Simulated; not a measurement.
## Two runs on TiSi

System: TiSi (2 atoms in the cell).
Method of the first run: Kohn-Sham DFT of a periodic cell, PBE0, built-in PAW, no spin polarisation.

The structure derives from a Materials Project entry. Text and figures count atoms from 1; the logs count them from 0 in places.

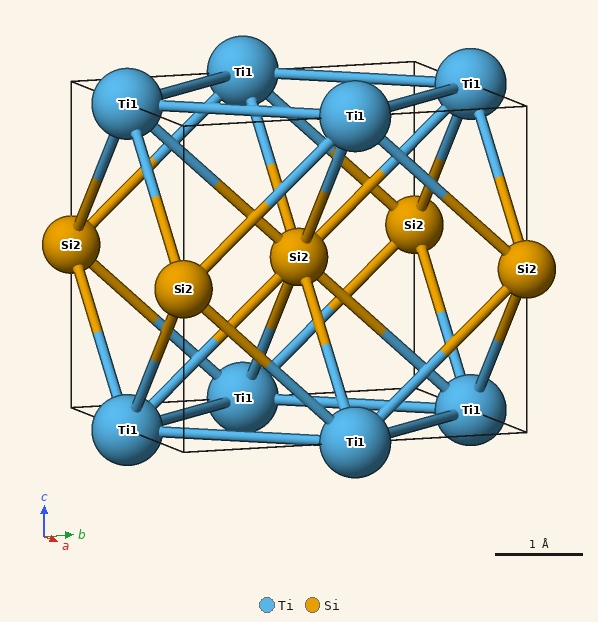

The input geometry (ball-and-stick view of the cell 2 times as large as that of the calculation, set on its symmetry axes, seen slightly off an axis; atoms are numbered from 1 in the order of the input).

Input file, the first run:
```yaml
crystal:
  lattice:
    - [1.816178, -2.117624, 0.0]
    - [1.816178, 2.117624, 0.0]
    - [0.0, 0.0, 3.803934]
  atoms:
    - { symbol: Ti, position: [0.5, 0.5, 0.0] }
    - { symbol: Si, position: [0.0, 0.0, 0.5] }
hamiltonian:
  xc: pbe0
  pseudopotentials: { kind: paw }
kpoints:
  mp_grid: { grid: [6, 6, 4] }
scf:
  occupations: { method: fermi_dirac, width: 0.05 }
output:
  forces: true
  stress: true
  eigenvalues: true
```

Hardware: 1 × NVIDIA H100 80GB HBM3, 2 threads of AMD EPYC (Zen 3), 1656 GiB of memory available, shared host.

Output, shortened to warnings, some set-up lines, iterations and results (the first run):
```
Warning: output.stress: scf.convergence.dr2_threshold = 1e-7 eV (the SCF's general default) is looser than the 2e-10 eV advised for a printed stress (1e-10 eV for each atom of the cell: 2). What an SCF threshold leaves in a stress goes as its square root, and in the free energy as the threshold itself, and one threshold admits the most on a small cell: of the crystals measured, under no hybrid …
Warning: output.stress: scf.exx.energy_threshold = 1e-6 eV is looser than the 2e-8 eV advised for a stress under a hybrid functional (1e-8 eV for each atom of the cell: 2). Every SCF of the exchange loop can meet its threshold on dr2 while the loop round them stops early: no threshold on dr2 bounds what that leaves in the stress. Set scf.exx.energy_threshold to 2e-8 eV or tighter. The threshold …
Basis set: ecut = 420 eV, 573 PW (Γ), exchange–correlation on 40×40×54 points (8 copies of the dense FFT grid, shifted against one another)
Symmetry: 8 space group operations
k-points: 39 of 144
Initial density: superposition of atomic densities (neutral atoms: chi_scale 0, normalization atom), corrected by the library's trained network
[...]
SCF iter   1: F=—  HF=-3136.539363 eV  |F-HF|=—  |Δ(HF+E_count)|=         —  Δρ=3.70e-3  dr2=2.49e-3  ethr=1.77e-3  ⟨swp⟩=5.5  Hψ=1957  notcnv=0
SCF iter   2: F=—  HF=-3136.539272 eV  |F-HF|=—  |Δ(HF+E_count)|=   9.19e-5  Δρ=2.04e-3  dr2=9.39e-4  ethr=1.56e-5  ⟨swp⟩=3.1  Hψ=983  notcnv=0  defer=1
SCF iter   3: F=—  HF=-3136.539191 eV  |F-HF|=—  |Δ(HF+E_count)|=   8.09e-5  Δρ=1.73e-4  dr2=5.47e-6  ethr=2.79e-8  ⟨swp⟩=4.9  Hψ=2149  notcnv=0
SCF iter   4: F=—  HF=-3136.539191 eV  |F-HF|=—  |Δ(HF+E_count)|=   5.05e-7  Δρ=3.91e-5  dr2=6.74e-7  ethr=2.79e-8  ⟨swp⟩=3.4  Hψ=942  notcnv=0  defer=1
SCF iter   5: F=—  HF=-3136.539191 eV  |F-HF|=—  |Δ(HF+E_count)|=   5.83e-8  Δρ=9.86e-6  dr2=1.84e-8  ethr=4.21e-9  ⟨swp⟩=3.1  Hψ=899  notcnv=0  defer=1
[... 27 lines ...]
SCF iter   9: F=-3136.805313 eV  HF=-3136.805313 eV  |F-HF|=4.72e-10  |Δ(HF+E_count)|=   3.55e-8  Δρ=3.07e-6  dr2=3.64e-9  ethr=5.40e-12  ⟨swp⟩=4.6  Hψ=1278  notcnv=0
SCF 5 converged in 9 iterations: F = -3136.805313 eV  dr2 = 3.64e-9
SCF iter   1: F=—  HF=-3136.805314 eV  |F-HF|=—  |Δ(HF+E_count)|=         —  Δρ=4.84e-6  dr2=3.21e-9  ethr=8.92e-10  ⟨swp⟩=4.2  Hψ=1203  notcnv=0
SCF iter   2: F=-3136.805314 eV  HF=-3136.805314 eV  |F-HF|=4.46e-10  |Δ(HF+E_count)|=   2.02e-9  Δρ=2.92e-6  dr2=9.21e-10  ethr=1.56e-11  ⟨swp⟩=3.7  Hψ=901  notcnv=0  defer=1
SCF 6 converged in 2 iterations: F = -3136.805314 eV  dr2 = 9.21e-10
  Residual-converged pass: ⟨swp⟩=2.9  Hψ=841  notcnv=0  max |occ|·‖R‖ = 2.4e-6 eV (tolerance 2.4e-6 eV)  dr2=9.19e-10  dr2_onsite=2.94e-10  max |Δocc| = 1.3e-14
hybrid outer 5: dexx = +4.284e-9 eV, tail = 2.45e-9 eV, Δε = 1.21e-4 eV (about 4.73e-5 eV left of the loop's levels), ΔF = 3.16e-30 eV/Å (tail inf)
hybrid SCF converged: 5 outer / 25 inner (+6 warm-up), last move |dexx| = 4.28e-9 eV, tail = 2.45e-9 eV
Stability not checked: this state was not tested for a lower state beside it, because the functional holds exact exchange (a hybrid, or Hartree-Fock), whose exchange loop this test does not read (fock_operator; see scf.lower_state_search)
Free energy (F): -3136.805314 eV
Frozen-core exchange: fock
Harris-Foulkes:  -3136.805314 eV  (|F-HF|=4.46e-10)
Internal energy: -3136.804337 eV  (E = F + TS)
E sigma→0 (E₀):  -3136.804825 eV
Entropy (-TS):   -0.000977 eV (-0.488 meV/atom)
Fermi energy:    13.481434 eV
--- Per-component energies (eV) ---
  E_band       = -168.336766
  E_kinetic    = 316.450259
  E_local      = -950.469497  (includes V_loc(G=0)·N_el)
  E_nonlocal   = 30.775892
  E_hartree    = 407.190968
  E_xc         = -120.184415
  E_vxc        = -133.316556  (∫ρ·V_xc dr)
  E_exx        = -51.781057  (= α·E_x^exact, valence–valence)
  E_paw        = -1543.025044  (= ΣΔE_a)
  E_vpaw       = -142.596621  (= ΣTr[D̂ρ^β])
  E_aug_tail   = 0.000145  (compensation charges beyond the density's cutoff)
  E_ewald      = -1225.537457
  E_core_change = -0.224131  (= ΣΔE_core)
  E_smearing   = -0.000977  (= −TS)
  E_closure    = 0.000000  (closes the sum)
  Σ components = -3136.805314   (vs F -3136.805314, Δ=0.00e0)
--- Forces (eV/Å), atoms counted from 1 ---
  atom   1  Ti     0.00000000     0.00000000     0.00000000
  atom   2  Si    -0.00000000     0.00000000     0.00000000
  max |Σ_I F_I| component: 3.94e-31 eV/Å
--- Stress (GPa, compression-positive) ---
       -3.092845       0.000000       0.000000
        0.000000      -2.888042       0.000000
        0.000000       0.000000      -2.187099
  P = ⅓ Tr σ = -2.7227 GPa (-27.227 kbar)
```

The second run used a changed input.

The two runs side by side:

| quantity | the first run | the second run |
| --- | --- | --- |
| outcome | converged | converged |
| free energy per atom (eV) | −1568.4027 | −1568.3991 |
| energy per atom, smearing taken to zero (eV) | −1568.4024 | −1568.3987 |
| gap on the mesh (eV) | 0.00 | 0.00 |
| pressure (GPa) | −2.72 | −2.25 |
| largest force (eV/Å) | 0.000 | 0.000 |
| SCF iterations | 31 | 86 |
| irreducible k-points | 39 | 52 |
| plane waves at Γ | 573 | 573 |
| wall time (shared host) | 39 s | 1.7 min |

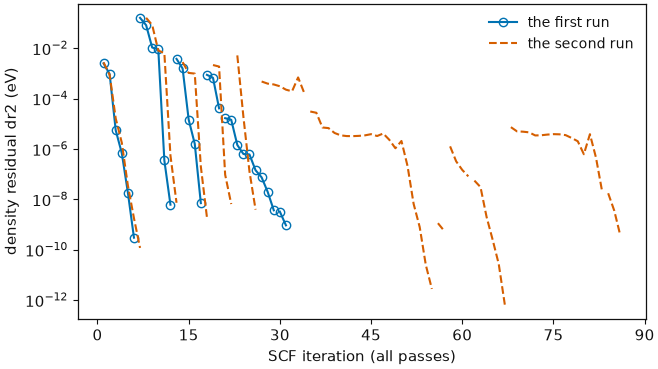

Convergence of the two runs: density residual dr2 against the SCF iteration. A break in a curve parts two SCF passes. The first run takes 31 iterations in all, and the second run takes 86.

What was changed in the input?

The change (lines with − go, lines with + come):
```diff
-  mp_grid: { grid: [6, 6, 4] }
+  mp_grid: { grid: [6, 6, 6] }
```

The free energy of the second run is 3.5 meV per atom higher, which measures how much it depends on this numerical setting. The pressure goes from −2.72 to −2.25 GPa. The SCF takes 86 iterations against 31. The irreducible k-points go from 39 to 52. On the same kind of shared host the second run took about 2.6 times as long.

Output, shortened to warnings, some set-up lines, iterations and results (the second run):
```
Warning: output.stress: scf.convergence.dr2_threshold = 1e-7 eV (the SCF's general default) is looser than the 2e-10 eV advised for a printed stress (1e-10 eV for each atom of the cell: 2). What an SCF threshold leaves in a stress goes as its square root, and in the free energy as the threshold itself, and one threshold admits the most on a small cell: of the crystals measured, under no hybrid …
Warning: output.stress: scf.exx.energy_threshold = 1e-6 eV is looser than the 2e-8 eV advised for a stress under a hybrid functional (1e-8 eV for each atom of the cell: 2). Every SCF of the exchange loop can meet its threshold on dr2 while the loop round them stops early: no threshold on dr2 bounds what that leaves in the stress. Set scf.exx.energy_threshold to 2e-8 eV or tighter. The threshold …
Basis set: ecut = 420 eV, 573 PW (Γ), exchange–correlation on 40×40×54 points (8 copies of the dense FFT grid, shifted against one another)
Symmetry: 8 space group operations
k-points: 52 of 216
Initial density: superposition of atomic densities (neutral atoms: chi_scale 0, normalization atom), corrected by the library's trained network
[...]
SCF iter   1: F=—  HF=-3136.533777 eV  |F-HF|=—  |Δ(HF+E_count)|=         —  Δρ=3.81e-3  dr2=2.73e-3  ethr=1.77e-3  ⟨swp⟩=5.2  Hψ=2603  notcnv=0
SCF iter   2: F=—  HF=-3136.533634 eV  |F-HF|=—  |Δ(HF+E_count)|=   1.43e-4  Δρ=2.06e-3  dr2=8.68e-4  ethr=1.71e-5  ⟨swp⟩=3.4  Hψ=1383  notcnv=0  defer=5
SCF iter   3: F=—  HF=-3136.533603 eV  |F-HF|=—  |Δ(HF+E_count)|=   3.11e-5  Δρ=1.99e-4  dr2=1.62e-5  ethr=6.51e-8  ⟨swp⟩=4.6  Hψ=2714  notcnv=0  defer=2
SCF iter   4: F=—  HF=-3136.533602 eV  |F-HF|=—  |Δ(HF+E_count)|=   7.69e-7  Δρ=6.09e-5  dr2=1.75e-6  ethr=2.91e-8  ⟨swp⟩=4.3  Hψ=1389  notcnv=0  defer=1
SCF iter   5: F=—  HF=-3136.533602 eV  |F-HF|=—  |Δ(HF+E_count)|=   2.91e-7  Δρ=1.23e-5  dr2=3.52e-8  ethr=3.14e-9  ⟨swp⟩=3.6  Hψ=1311  notcnv=0
[... 88 lines ...]
SCF 11 converged in 16 iterations: F = -3136.798262 eV  dr2 = 2.08e-8
SCF iter   1: F=—  HF=-3136.798265 eV  |F-HF|=—  |Δ(HF+E_count)|=         —  Δρ=9.99e-6  dr2=1.73e-8  ethr=2.35e-9  ⟨swp⟩=3.2  Hψ=1349  notcnv=0
SCF iter   2: F=—  HF=-3136.798265 eV  |F-HF|=—  |Δ(HF+E_count)|=   3.09e-9  Δρ=4.63e-6  dr2=3.54e-9  ethr=1.03e-10  ⟨swp⟩=3.3  Hψ=1189  notcnv=0
SCF iter   3: F=-3136.798265 eV  HF=-3136.798265 eV  |F-HF|=1.48e-10  |Δ(HF+E_count)|=  4.39e-10  Δρ=1.86e-6  dr2=3.62e-10  ethr=2.06e-11  ⟨swp⟩=2.9  Hψ=1120  notcnv=0
SCF 12 converged in 3 iterations: F = -3136.798265 eV  dr2 = 3.62e-10
  Residual-converged pass: ⟨swp⟩=3.0  Hψ=1377  notcnv=0  max |occ|·‖R‖ = 1.3e-6 eV (tolerance 1.3e-6 eV)  dr2=3.51e-10  dr2_onsite=1.14e-10  max |Δocc| = 3.9e-12
hybrid outer 2: dexx = +3.876e-9 eV, tail = 2.91e-9 eV, Δε = 8.05e-4 eV (about 8.06e-4 eV left of the loop's levels)
exact exchange: an outer loop of this run ended on a state whose frontier levels can be filled otherwise, and a further loop was made from that state with electrons moved between them. It converged no lower than the two loops' stops tell apart, in 19 SCF iterations, so its state is not used
at 2 of the mixer's solves, all of them in the SCFs whose states led to this one, it left a direction of its history that read negative out of its fit and stepped the other way along it
hybrid SCF converged: 7 outer / 50 inner (+7 warm-up), last move |dexx| = 4.53e-9 eV, tail = 4.09e-9 eV
Stability not checked: this state was not tested for a lower state beside it, because the functional holds exact exchange (a hybrid, or Hartree-Fock), whose exchange loop this test does not read (fock_operator; see scf.lower_state_search)
Free energy (F): -3136.798265 eV
Frozen-core exchange: fock
Harris-Foulkes:  -3136.798265 eV  (|F-HF|=3.59e-11)
Internal energy: -3136.796604 eV  (E = F + TS)
E sigma→0 (E₀):  -3136.797434 eV
Entropy (-TS):   -0.001661 eV (-0.830 meV/atom)
Fermi energy:    13.665582 eV
--- Per-component energies (eV) ---
  E_band       = -168.436929
  E_kinetic    = 316.463777
  E_local      = -950.362436  (includes V_loc(G=0)·N_el)
  E_nonlocal   = 30.788650
  E_hartree    = 407.080552
  E_xc         = -120.198159
  E_vxc        = -133.332895  (∫ρ·V_xc dr)
  E_exx        = -51.792591  (= α·E_x^exact, valence–valence)
  E_paw        = -1543.014953  (= ΣΔE_a)
  E_vpaw       = -142.570086  (= ΣTr[D̂ρ^β])
  E_aug_tail   = 0.000145  (compensation charges beyond the density's cutoff)
  E_ewald      = -1225.537457
  E_core_change = -0.224131  (= ΣΔE_core)
  E_smearing   = -0.001661  (= −TS)
  E_closure    = 0.000000  (closes the sum)
  Σ components = -3136.798265   (vs F -3136.798265, Δ=0.00e0)
--- Forces (eV/Å), atoms counted from 1 ---
  atom   1  Ti     0.00000000     0.00000000     0.00000000
  atom   2  Si    -0.00000000     0.00000000     0.00000000
  max |Σ_I F_I| component: 6.46e-27 eV/Å
--- Stress (GPa, compression-positive) ---
       -2.250093       0.000000       0.000000
        0.000000      -0.421288       0.000000
        0.000000       0.000000      -4.086700
  P = ⅓ Tr σ = -2.2527 GPa (-22.527 kbar)
```

For both runs: Warnings: the exchange loop's threshold is looser than advised for the stress; the SCF threshold is looser than advised for the printed stress.
